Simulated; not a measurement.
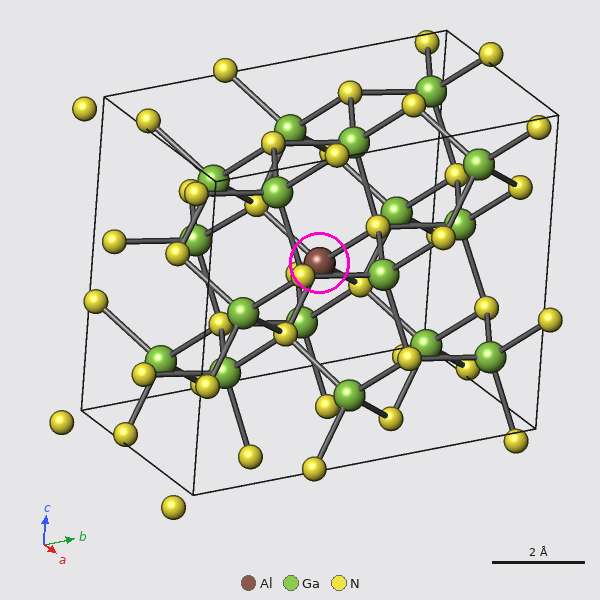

A ball-and-stick rendering, viewed slightly off an axis. The box is the supercell; atoms on or close to its faces, edges and corners are drawn wherever they repeat. The host is GaN, in a cell of 36 sites, and the cell is neutral. A ring marks the defect's site.

Q: Describe the defect.

A: Aluminium on a gallium site (a substitutional impurity). It is bonded to four N in a tetrahedral arrangement at about 1.9 Å.

The atoms were relaxed in the host's cell with DFT PBE, scalar-relativistic, plane waves, PAW.

The PBE relaxation behind this (36 atoms in its input) took 21 s on 8 threads of Arm Neoverse V1, with a peak memory of 1.2 GiB. The machine was shared, and the program was a development build.
